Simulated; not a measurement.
# CeCoGe3 (I4mm): a series of runs

The runs below take CeCoGe3 through band structure, with PBE, LDA.

Program: an electronic-structure code. These are calculated values, not measurements. Logs are shortened: lines on timing, memory, paths and dates and some standing lists are left out, and cuts for length are marked.

## 1. The structure

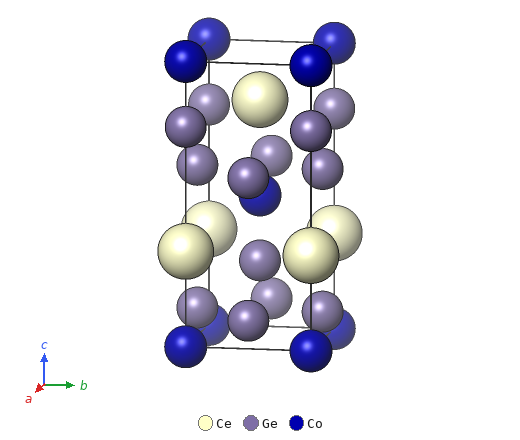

The structure, seen slightly off an axis (cerium light yellow, germanium purple, cobalt blue).

## 2. Band structure, PBE, collinear spin, ferromagnetic start

input.yaml

```yaml
crystal:
  lattice:
    - [-2.1596, 2.1596, 4.9149]
    - [2.1596, -2.1596, 4.9149]
    - [2.1596, 2.1596, -4.9149]
  atoms:
    - { symbol: Ce, position: [0.3344, 0.3344, 0.0], spin: 1.0 }
    - { symbol: Ge, position: [0.0985, 0.5985, 0.5] }
    - { symbol: Ge, position: [0.5985, 0.0985, 0.5] }
    - { symbol: Ge, position: [0.7707, 0.7707, 0.0] }
    - { symbol: Co, position: [0.0, 0.0, 0.0], spin: 2.0 }
hamiltonian:
  xc: pbe
  pseudopotentials: { kind: paw }
magnetization:
  spin_polarized: true
kpoints:
  mp_grid: { grid: [9, 9, 9] }
  band_path:
    path:
      - [[0.0, 0.0, 0.0], [0.0, 0.0, 0.5], [-0.0965355488, 0.0965355488, 0.5], [-0.2982677744, 0.2982677744, 0.2982677744], [0.0, 0.0, 0.0], [0.5, 0.5, -0.5], [0.2982677744, 0.7017322256, -0.2982677744], [0.0, 0.5, 0.0], [0.25, 0.25, 0.25], [0.5, 0.5, -0.0965355488], [0.5, 0.5, -0.5]]
      - [[0.0, 0.0, 0.5], [0.25, 0.25, 0.25]]
    npoints: 14
scf:
  occupations: { method: fermi_dirac, width: 0.05 }
  n_extra_bands: 12
output:
  forces: true
  stress: true
  eigenvalues: true
  fatbands: false
```

Potentials or basis: built-in PAW.

Run with:

```sh
dft run input.yaml --threads 2 --pin off --max-ram 5632MiB --backend cpu --events-out ev --progress --plain --runs-dir out
```

The log of the run:

```text
Warning: RAYON_NUM_THREADS=2 ignored (pool sized by the plan → 2); use --threads N
scf.n_extra_bands = 12 over 36 filled bands (N_el = 71.0): the run solves 48 bands
Engine: dft, x86_64-unknown-linux-gnu
Pseudopotentials: kind: paw
Pseudopotential: Ce, paw, valence charge 12, recommended cutoff 420 eV (normal), Ce.paw
Pseudopotential: Ge, paw, valence charge 14, recommended cutoff 420 eV (normal), Ge.paw
Pseudopotential: Co, paw, valence charge 17, recommended cutoff 420 eV (normal), Co.paw
Functional definition: PBE
  parameter kappa = 0.804
  parameter beta = 0.06672455060314922
  exchange = pbe_x(kappa = kappa, mu = beta*pi^2/3)
  correlation = pbe_c(beta = beta)
Crystal: 5 atoms, lattice volume = 91.690 Å³
Basis set: ecut = 420 eV, 1761 PW (Γ), exchange–correlation on 80×80×80 points (8 copies of the dense FFT grid, shifted against one another)
Bands: 48, of which v1, the nominal top of the filled ones, is band 36 counted from 1 (35 counted from 0)
Symmetry: 8 space group operations
Space group: I4mm (ITA 107), of the structure as read, at distance tolerance 4.5e-5 Å
Magnetic group: BNS 107.227 (UNI 887), of the structure as read, at distance tolerance 4.5e-5 Å
k-points: 75 of 729 (time reversal used)
Non-local potential: Ce, projectors of the file, l = 0: 3, l = 1: 2, l = 2: 2, l = 3: 3
Non-local potential: Ge, projectors of the file, l = 0: 2, l = 1: 2, l = 2: 3, l = 3: 1
Non-local potential: Co, projectors of the file, l = 0: 3, l = 1: 2, l = 2: 3, l = 3: 1
PAW form: soft (Blöchl's): semilocal exchange-correlation on the pseudo side does not see the compensation charge
PAW one-centre angular grid: Ce, 590 points (default); XC on 64 Gauss nodes
PAW one-centre angular grid: Ge, 590 points (default); XC on 64 Gauss nodes
PAW one-centre angular grid: Co, 590 points (default); XC on 64 Gauss nodes
Initial density: superposition of atomic densities (chi_scale 0.1, normalization cell, long waves kept (reshape's long-wave potential 0.00 eV rms))
Starting moments: Σ|m| = 3 μB on 2 of 5 sites
Initial wavefunctions: pseudopotential atomic-orbital guess
Functional: x = pbe(κ = 0.804, μ = 0.2195149727645171), c = pbe(β = 0.06672455060314922)
SCF iter   1: F=—  HF=-24590.506338 eV  |F-HF|=—  |Δ(HF+E_count)|=         —  Δρ=1.15e-1 (↑1.15e-1 ↓7.55e-2)  dr2=6.65e0  dr2_m=5.17e0  M=0.307 μB ∫|m|=0.651 μB  β_m=0.30  ethr=3.10e-3  ⟨swp⟩=5.4  Hψ=26319  notcnv=0  defer=4
Mixer restart at iter 1: flushing history
preconditioner: auto → Kerker (q_TF=auto, 2.614 Å⁻¹)  [metal: Δε(μ)=0.011 eV  Ē_g=16.474 eV  σ=0.050 eV  W_gap=0.05  n_scr=32 (ndim 8)  ℏωp=30.3 eV  f_vac=0.001  D(μ)=2.77/eV (n_scr^D=14)]
spin=Collinear: Kerker preconditioning applied to the charge; magnetization (m = ρ↑ − ρ↓) channel mixes plain (no charge-response kernel on spin).
SCF iter   2: F=—  HF=-24588.922348 eV  |F-HF|=—  |Δ(HF+E_count)|=    1.58e0  Δρ=7.43e-2 (↑6.59e-2 ↓7.43e-2)  dr2=3.56e0  dr2_m=2.93e0  M=0.205 μB ∫|m|=0.494 μB  β_m=0.60  ethr=3.10e-3  ⟨swp⟩=3.5  Hψ=13645  notcnv=0  defer=114
SCF iter   3: F=—  HF=-24589.979150 eV  |F-HF|=—  |Δ(HF+E_count)|=    1.06e0  Δρ=4.55e-2 (↑4.55e-2 ↓1.58e-2)  dr2=1.06e0  dr2_m=4.33e-1  M=0.120 μB ∫|m|=0.299 μB  β_m=0.62  ethr=3.10e-3  ⟨swp⟩=4.1  Hψ=17159  notcnv=1  defer=110
SCF iter   4: F=—  HF=-24589.487602 eV  |F-HF|=—  |Δ(HF+E_count)|=   4.92e-1  Δρ=1.76e-2 (↑7.28e-3 ↓1.76e-2)  dr2=7.18e-1  dr2_m=2.87e-2  M=0.012 μB ∫|m|=0.119 μB  β_m=0.75  ethr=1.50e-3  ⟨swp⟩=2.7  Hψ=15807  notcnv=0  defer=94
SCF iter   5: F=—  HF=-24589.530744 eV  |F-HF|=—  |Δ(HF+E_count)|=   4.31e-2  Δρ=9.99e-3 (↑9.99e-3 ↓6.96e-3)  dr2=1.58e-1  dr2_m=2.70e-3  M=-0.000 μB ∫|m|=0.050 μB  β_m=0.76  ethr=1.01e-3  ⟨swp⟩=4.0  Hψ=14611  notcnv=0  defer=93
SCF iter   6: F=—  HF=-24589.556455 eV  |F-HF|=—  |Δ(HF+E_count)|=   2.57e-2  Δρ=1.03e-2 (↑1.03e-2 ↓8.95e-3)  dr2=2.37e-1  dr2_m=5.34e-4  M=-0.014 μB ∫|m|=0.044 μB  β_m=0.88  ethr=2.23e-4  ⟨swp⟩=2.0  Hψ=14742  notcnv=0  defer=104
SCF iter   7: F=—  HF=-24589.561025 eV  |F-HF|=—  |Δ(HF+E_count)|=   4.57e-3  Δρ=2.02e-3 (↑9.40e-4 ↓2.02e-3)  dr2=2.83e-3  dr2_m=1.62e-3  M=-0.063 μB ∫|m|=0.092 μB  β_m=0.94  ethr=2.23e-4  ⟨swp⟩=2.8  Hψ=10703  notcnv=0  defer=104
SCF iter   8: F=—  HF=-24589.561892 eV  |F-HF|=—  |Δ(HF+E_count)|=         —  Δρ=2.34e-3 (↑2.34e-3 ↓2.21e-3)  dr2=2.64e-3  dr2_m=3.46e-3  M=-0.115 μB ∫|m|=0.152 μB  β_m=0.94  ethr=3.98e-6  ⟨swp⟩=2.3  Hψ=15349  notcnv=0  defer=107
Mixer restart at iter 8: flushing history
SCF iter   9: F=—  HF=-24589.563008 eV  |F-HF|=—  |Δ(HF+E_count)|=         —  Δρ=3.36e-3 (↑2.90e-3 ↓3.36e-3)  dr2=1.03e-2  dr2_m=4.23e-3  M=-0.164 μB ∫|m|=0.218 μB  β_m=0.94  ethr=3.72e-6  ⟨swp⟩=2.0  Hψ=14289  notcnv=0  defer=111
Mixer restart at iter 9: flushing history
SCF iter  10: F=—  HF=-24589.568129 eV  |F-HF|=—  |Δ(HF+E_count)|=   5.12e-3  Δρ=5.75e-3 (↑5.75e-3 ↓5.07e-3)  dr2=5.60e-2  dr2_m=2.77e-3  M=-0.201 μB ∫|m|=0.272 μB  β_m=0.52  ethr=3.72e-6  ⟨swp⟩=3.0  Hψ=15388  notcnv=0  defer=111  recentre
SCF iter  11: F=—  HF=-24589.563312 eV  |F-HF|=—  |Δ(HF+E_count)|=   4.82e-3  Δρ=3.49e-3 (↑2.94e-3 ↓3.49e-3)  dr2=1.25e-2  dr2_m=3.89e-3  M=-0.199 μB ∫|m|=0.266 μB  β_m=0.05  ethr=3.72e-6  ⟨swp⟩=3.0  Hψ=16012  notcnv=0  defer=115
SCF iter  12: F=—  HF=-24589.562285 eV  |F-HF|=—  |Δ(HF+E_count)|=   1.03e-3  Δρ=1.87e-3 (↑1.82e-3 ↓1.87e-3)  dr2=6.81e-5  dr2_m=2.83e-3  M=-0.222 μB ∫|m|=0.300 μB  β_m=0.11  ethr=3.72e-6  ⟨swp⟩=2.0  Hψ=14560  notcnv=0  defer=114
SCF iter  13: F=—  HF=-24589.562774 eV  |F-HF|=—  |Δ(HF+E_count)|=   4.89e-4  Δρ=1.01e-3 (↑1.01e-3 ↓9.72e-4)  dr2=2.04e-4  dr2_m=7.24e-4  M=-0.273 μB ∫|m|=0.378 μB  β_m=0.34  ethr=9.59e-8  ⟨swp⟩=3.0  Hψ=14157  notcnv=0  defer=115
SCF iter  14: F=—  HF=-24589.562911 eV  |F-HF|=—  |Δ(HF+E_count)|=   1.37e-4  Δρ=2.58e-3 (↑2.58e-3 ↓2.53e-3)  dr2=4.70e-5  dr2_m=5.46e-3  M=-0.354 μB ∫|m|=0.499 μB  β_m=0.61  ethr=9.59e-8  ⟨swp⟩=3.0  Hψ=15656  notcnv=0  defer=115  recentre
SCF iter  15: F=—  HF=-24589.562412 eV  |F-HF|=—  |Δ(HF+E_count)|=   4.99e-4  Δρ=7.30e-4 (↑6.85e-4 ↓7.30e-4)  dr2=3.52e-6  dr2_m=4.20e-4  M=-0.284 μB ∫|m|=0.393 μB  β_m=0.81  ethr=6.61e-8  ⟨swp⟩=3.0  Hψ=15215  notcnv=0  defer=115
SCF iter  16: F=—  HF=-24589.562533 eV  |F-HF|=—  |Δ(HF+E_count)|=   1.21e-4  Δρ=1.08e-3 (↑1.08e-3 ↓1.08e-3)  dr2=4.25e-6  dr2_m=9.86e-4  M=-0.343 μB ∫|m|=0.486 μB  β_m=0.81  ethr=4.96e-9  ⟨swp⟩=3.0  Hψ=18659  notcnv=0  defer=115
SCF iter  17: F=—  HF=-24589.562485 eV  |F-HF|=—  |Δ(HF+E_count)|=   4.75e-5  Δρ=2.30e-4 (↑2.30e-4 ↓2.30e-4)  dr2=3.24e-6  dr2_m=4.32e-5  M=-0.319 μB ∫|m|=0.449 μB  β_m=0.90  ethr=4.96e-9  ⟨swp⟩=3.0  Hψ=16984  notcnv=0  defer=115
SCF iter  18: F=—  HF=-24589.562782 eV  |F-HF|=—  |Δ(HF+E_count)|=   2.97e-4  Δρ=1.38e-4 (↑1.30e-4 ↓1.38e-4)  dr2=2.09e-6  dr2_m=1.45e-5  M=-0.326 μB ∫|m|=0.461 μB  β_m=0.95  ethr=4.56e-9  ⟨swp⟩=3.0  Hψ=12820  notcnv=0  defer=115
SCF iter  19: F=—  HF=-24589.562782 eV  |F-HF|=—  |Δ(HF+E_count)|=   4.31e-7  Δρ=4.44e-5 (↑3.96e-5 ↓4.44e-5)  dr2=1.16e-7  dr2_m=1.45e-6  M=-0.325 μB ∫|m|=0.459 μB  β_m=0.98  ethr=2.95e-9  ⟨swp⟩=2.0  Hψ=12235  notcnv=0  defer=115
SCF iter  20: F=—  HF=-24589.562782 eV  |F-HF|=—  |Δ(HF+E_count)|=   1.46e-9  Δρ=1.97e-5 (↑1.48e-5 ↓1.97e-5)  dr2=1.17e-7  dr2_m=2.26e-7  M=-0.324 μB ∫|m|=0.458 μB  β_m=0.96  ethr=1.63e-10  ⟨swp⟩=2.0  Hψ=12852  notcnv=0  defer=115
SCF iter  21: F=—  HF=-24589.562782 eV  |F-HF|=—  |Δ(HF+E_count)|=   2.31e-8  Δρ=4.62e-6 (↑3.96e-6 ↓4.62e-6)  dr2=1.02e-8  dr2_m=1.25e-8  M=-0.324 μB ∫|m|=0.458 μB  β_m=0.97  ethr=1.63e-10  ⟨swp⟩=2.3  Hψ=12508  notcnv=0  defer=115
SCF iter  22: F=—  HF=-24589.562782 eV  |F-HF|=—  |Δ(HF+E_count)|=  2.98e-10  Δρ=3.22e-6 (↑2.70e-6 ↓3.22e-6)  dr2=1.64e-8  dr2_m=1.90e-9  M=-0.324 μB ∫|m|=0.458 μB  β_m=0.98  ethr=1.44e-11  ⟨swp⟩=2.0  Hψ=12472  notcnv=0  defer=115
SCF iter  23: F=—  HF=-24589.562782 eV  |F-HF|=—  |Δ(HF+E_count)|=   5.42e-9  Δρ=7.85e-6 (↑4.19e-6 ↓7.85e-6)  dr2=1.42e-7  dr2_m=5.46e-9  M=-0.324 μB ∫|m|=0.458 μB  β_m=0.99  ethr=1.44e-11  ⟨swp⟩=2.0  Hψ=11799  notcnv=0  defer=115
iter 24 did not close the SCF: its close was put off for a magnetic moment that had not settled (scf_convergence_deferred on its scf_iter line)
SCF iter  24: F=-24589.562782 eV  HF=-24589.562782 eV  |F-HF|=3.62e-8  |Δ(HF+E_count)|=   3.48e-9  Δρ=4.09e-6 (↑1.94e-6 ↓4.09e-6)  dr2=3.71e-8  dr2_m=1.67e-9  M=-0.324 μB ∫|m|=0.458 μB  β_m=0.85  ethr=1.44e-11  ⟨swp⟩=6.8  Hψ=21876  notcnv=0
SCF iter  25: F=-24589.562782 eV  HF=-24589.562782 eV  |F-HF|=3.68e-9  |Δ(HF+E_count)|=   1.20e-9  Δρ=1.30e-6 (↑6.51e-7 ↓1.30e-6)  dr2=3.83e-9  dr2_m=1.55e-10  M=-0.324 μB ∫|m|=0.458 μB  ethr=1.44e-11  ⟨swp⟩=1.8  Hψ=18586  notcnv=0
SCF 1 converged in 25 iterations: F = -24589.562782 eV  dr2 = 3.83e-9
NSCF: frozen V_eff on 156 k-points
SCF converged after 25 iterations
Magnetization: -0.3239 μB (35.3380 up, 35.6620 down)
Absolute magnetization: 0.4576 μB (∫|ρ↑−ρ↓|, with the PAW one-centre terms)
Spin contamination: 0.0211 ħ² per cell (⟨S²⟩ above its minimum at these occupations)
Per-site moments (μB) at R_I (Å): [(-0.3598789372549056, 1.286035716593744), (0.0023157619061783116, 0.9762709714828851), (0.0023157619061781676, 0.9762709714828851), (0.0018144759645176071, 0.9297639202499997), (0.05098659569021738, 0.9297639202499997)]
Free energy (F): -24589.562782 eV
Harris-Foulkes:  -24589.562782 eV  (|F-HF|=3.68e-9)
Internal energy: -24589.515017 eV  (E = F + TS)
E sigma→0 (E₀):  -24589.538899 eV
Entropy (-TS):   -0.047765 eV (-9.553 meV/atom)
Fermi energy:    13.865551 eV
--- Per-component energies (eV) ---
  E_band       = -557.088600
  E_kinetic    = 1162.591621
  E_local      = -10895.954570  (includes V_loc(G=0)·N_el)
  E_nonlocal   = 1668.352255
  E_hartree    = 4774.777115
  E_xc         = -611.451435
  E_vxc        = -650.237243  (∫ρ·V_xc dr)
  E_paw        = -13053.250514  (= ΣΔE_a)
  E_vpaw       = -1391.398803  (= ΣTr[D̂ρ^β])
  E_aug_tail   = 0.000970  (compensation charges beyond the density's cutoff)
  E_ewald      = -7634.580458
  E_smearing   = -0.047765  (= −TS)
  E_closure    = 0.000000  (closes the sum)
  Σ components = -24589.562782   (vs F -24589.562782, Δ=0.00e0)
--- Forces (eV/Å), atoms counted from 1 ---
  atom   1  Ce     0.00000000     0.00000000     0.03678967
  atom   2  Ge     0.00000000     0.00000000    -0.29327301
  atom   3  Ge    -0.00000000     0.00000000    -0.29327301
  atom   4  Ge    -0.00000000     0.00000000    -0.12472517
  atom   5  Co    -0.00000000    -0.00000000     0.67449110
  max |Σ_I F_I| component: 9.58e-6 eV/Å
--- Stress (GPa, compression-positive) ---
       -1.027221       0.000000      -0.000000
        0.000000      -1.027221      -0.000000
       -0.000000      -0.000000      -0.163990
  P = ⅓ Tr σ = -0.7395 GPa (-7.395 kbar)
--- Band table (eV; the first three rows and the last of 150) ---
  k-point 0 ↑: bands = ["-80.8771", "-44.1978", "-44.1978", "-44.1704", "-20.7704", "-10.7271", "-10.7102", "-10.6929", "-10.6929", "-10.6676", "-10.6041", "-10.5824", "-10.5805", "-10.5798", "-10.5798", "-10.5353", "-10.5077", "-10.4998", "-10.4832", "-10.4832", "-3.7239", "-3.5675", "-3.5675", "1.7796", "6.6487", "7.5248", "9.7417", "9.7417", "10.0890", "11.1410", "12.1468", "12.2562", "12.7568", "12.7568", "13.4359", "13.4359", "14.2045", "14.3160", "14.3160", "14.4221", "14.4437", "14.5734", "15.2086", "15.2086", "15.4623", "16.2824", "17.8411", "18.2340"]
  k-point 1 ↑: bands = ["-80.8772", "-44.1978", "-44.1978", "-44.1704", "-20.7678", "-10.7243", "-10.7032", "-10.6914", "-10.6913", "-10.6706", "-10.6010", "-10.5906", "-10.5848", "-10.5806", "-10.5777", "-10.5343", "-10.5089", "-10.5008", "-10.4844", "-10.4832", "-3.7184", "-3.6054", "-3.5924", "2.0069", "6.6753", "6.9308", "9.2734", "10.2437", "10.5656", "11.4500", "12.0787", "12.1219", "12.6159", "12.7299", "12.9209", "13.3794", "14.2436", "14.3029", "14.3072", "14.4276", "14.4331", "14.5897", "14.6444", "15.6100", "15.7231", "17.0016", "17.4354", "18.1439"]
  k-point 2 ↑: bands = ["-80.8772", "-44.1979", "-44.1979", "-44.1703", "-20.7615", "-10.7181", "-10.6893", "-10.6881", "-10.6847", "-10.6776", "-10.6115", "-10.5963", "-10.5920", "-10.5782", "-10.5747", "-10.5321", "-10.5116", "-10.5020", "-10.4875", "-10.4838", "-3.7190", "-3.6713", "-3.6551", "2.6264", "6.0556", "6.5497", "8.9864", "10.5401", "10.6292", "11.5703", "11.8629", "12.1324", "12.2541", "12.5978", "12.9424", "13.8042", "14.2645", "14.2708", "14.2831", "14.3818", "14.4183", "14.5046", "14.8927", "15.5197", "16.3234", "16.8344", "17.3977", "17.9677"]
  k-point 74 ↓: bands = ["-80.8175", "-44.1411", "-44.1411", "-44.1089", "-20.9428", "-10.7250", "-10.7058", "-10.6925", "-10.6919", "-10.6681", "-10.6000", "-10.5859", "-10.5830", "-10.5805", "-10.5788", "-10.5351", "-10.5068", "-10.4982", "-10.4815", "-10.4802", "-3.9739", "-3.7457", "-3.7060", "2.6904", "5.2293", "6.9999", "10.1130", "10.2293", "10.8379", "11.8884", "11.9288", "12.2936", "12.2956", "13.7121", "13.9134", "13.9725", "14.0112", "14.0923", "14.0977", "14.3108", "14.4845", "14.5697", "15.0843", "15.1534", "15.5178", "15.9748", "16.1627", "16.9015"]
```

Run time: 96 s. Hardware: 2 threads of Intel Xeon Platinum 8488C (Sapphire Rapids), shared host; peak memory 0.91 GiB.

Results:

* Free energy: -24589.5628 eV
* Pressure: -0.7 GPa
* Band gap on the k mesh: none (metal or under the smearing width)
* Net moment: -0.32 μB per cell
* Absolute moment: 0.46 μB per cell
* Site moments: Ce -0.36; Ge +0.00; Co +0.05 μB

Stress tensor (GPa, compression positive):
```
-1.03  0.00  0.00
 0.00 -1.03  0.00
 0.00  0.00 -0.16
```

Levels at the corners of the path, in eV from the Fermi level:
Spin up:
```tsv
point	band 32	band 33	band 34	band 35	band 36	band 37	band 38	band 39
Γ	-1.61	-1.11	-1.11	-0.43	-0.43	0.34	0.45	0.45
X	-1.92	-1.75	-1.19	-1.18	0.31	0.38	0.43	0.44
Y	-1.74	-1.70	-1.19	-1.04	0.32	0.38	0.42	0.44
S	-1.83	-1.83	-1.11	-0.48	0.12	0.37	0.41	0.47
Γ	-1.61	-1.11	-1.11	-0.43	-0.43	0.34	0.45	0.45
Z	-1.63	-1.58	-0.19	0.28	0.28	0.32	0.37	0.57
S1	-1.83	-1.83	-1.11	-0.48	0.12	0.37	0.41	0.47
N	-1.75	-1.65	-1.24	-0.53	-0.16	0.35	0.43	0.48
P	-1.64	-1.52	-1.52	-1.28	0.34	0.35	0.35	0.44
Y1	-1.74	-1.70	-1.19	-1.04	0.32	0.38	0.42	0.44
Z	-1.63	-1.58	-0.19	0.28	0.28	0.32	0.37	0.57
X	-1.92	-1.75	-1.19	-1.18	0.31	0.38	0.43	0.44
P	-1.64	-1.52	-1.52	-1.28	0.34	0.35	0.35	0.44
```
Spin down:
| point | band 32 | band 33 | band 34 | band 35 | band 36 | band 37 | band 38 | band 39 |
| --- | --- | --- | --- | --- | --- | --- | --- | --- |
| Γ | -1.56 | -1.09 | -1.09 | -0.51 | -0.51 | 0.20 | 0.24 | 0.26 |
| X | -1.89 | -1.71 | -1.15 | -1.15 | 0.13 | 0.14 | 0.19 | 0.26 |
| Y | -1.70 | -1.67 | -1.16 | -1.02 | 0.11 | 0.16 | 0.19 | 0.25 |
| S | -1.82 | -1.80 | -1.11 | -0.51 | -0.08 | 0.15 | 0.22 | 0.27 |
| Γ | -1.56 | -1.09 | -1.09 | -0.51 | -0.51 | 0.20 | 0.24 | 0.26 |
| Z | -1.63 | -1.53 | -0.25 | 0.12 | 0.13 | 0.13 | 0.22 | 0.22 |
| S1 | -1.82 | -1.80 | -1.11 | -0.51 | -0.08 | 0.15 | 0.22 | 0.27 |
| N | -1.73 | -1.64 | -1.27 | -0.57 | -0.28 | 0.16 | 0.23 | 0.27 |
| P | -1.59 | -1.49 | -1.49 | -1.27 | 0.08 | 0.17 | 0.17 | 0.26 |
| Y1 | -1.70 | -1.67 | -1.16 | -1.02 | 0.11 | 0.16 | 0.19 | 0.25 |
| Z | -1.63 | -1.53 | -0.25 | 0.12 | 0.13 | 0.13 | 0.22 | 0.22 |
| X | -1.89 | -1.71 | -1.15 | -1.15 | 0.13 | 0.14 | 0.19 | 0.26 |
| P | -1.59 | -1.49 | -1.49 | -1.27 | 0.08 | 0.17 | 0.17 | 0.26 |

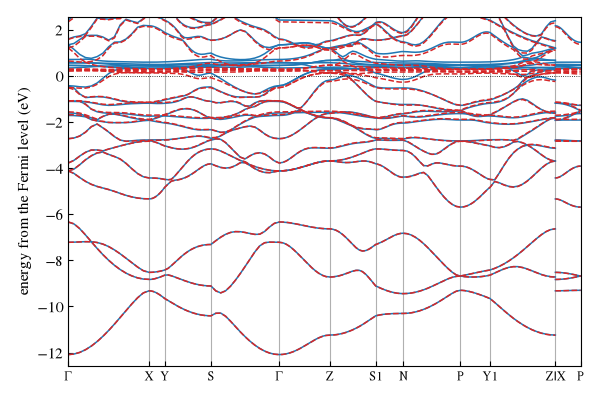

Bands along the path; spin up solid blue, spin down dashed red. Deeper bands lie below the picture.

Caveat: the magnetic or orbital state may not be the lowest; spin-orbit coupling is left out, which moves the levels of the heavy elements; without U or exact exchange the open f shell lies at the Fermi level, which spoils levels, moments and volumes; the starting moments weren't kept. The state reached can hang on the start; a lower one may exist.

[end of part 1 of 2]
